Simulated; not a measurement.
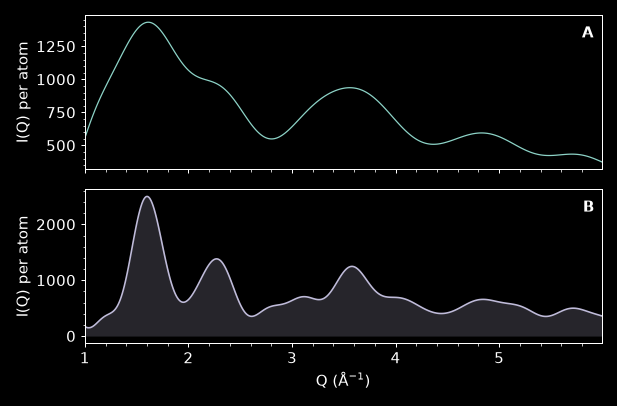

X-ray scattering of spheres cut from the crystal structure of WO3 (P4/nmm, a = 5.558 Å, b = 5.558 Å, c = 3.745 Å, α = 90.00°, β = 90.00°, γ = 90.00°), calculated atom by atom with the Debye equation (B = 0.5 Å², no relaxation of the surface). Structure used: a calculation's input based on an entry of the Crystallography Open Database (the cell may be rescaled by a few per cent).

Q: The spheres are 10 and 20 Å across. Which curve is which?

A: curve A: 10 Å (41 atoms); curve B: 20 Å (303 atoms). Peak widths go roughly as 2π/D, so the largest sphere has the sharpest peaks.

Q: Index the main peaks of the largest sphere.

A: Q ≈ 1.60 Å⁻¹: 110 + 001; Q ≈ 2.27 Å⁻¹: 200 + 111.

Cost: the calculation behind this (8 atoms in its input) needed 4.7 min of wall time on 2 threads of AMD EPYC 7R43 (Zen 3), with a peak memory of 0.47 GiB. The host was shared, so the time is rough. The program was a development build.
